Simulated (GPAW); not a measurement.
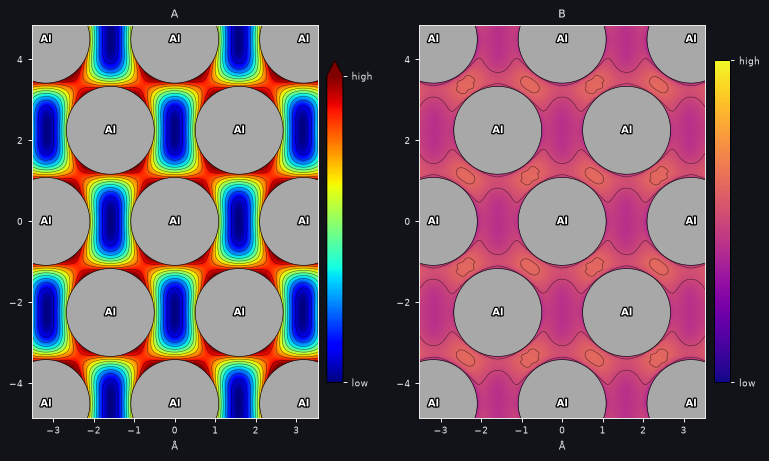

Al: 2 fields on the (101̄) plane of the conventional cell, with unlabelled colour scales. Grey discs cover the atomic cores.

Space group Im-3m; a cell that goes back to a database of computed crystals (as listed there, or changed since), not necessarily the ambient phase; computed pressure about 2 GPa in this cell.

Computed with Kohn-Sham DFT of a periodic cell, PBEsol, PAW data sets made by gpaw-setup for the functional in GPAW 26.7.0.

> Which field does each panel show? The fields are: electron localisation function and valence pseudo-density.

Panel A: valence pseudo-density. Panel B: electron localisation function. From the grid: Al–Al (2.76 Å): ρ at the midpoint is about 0.22 e/Å³; the ELF peaks at about 0.60 between the atoms.

The PBEsol single point behind this took 3.4 s of wall time on one thread of AMD EPYC 9R45 (Zen 5). The host was shared, so the time is rough.
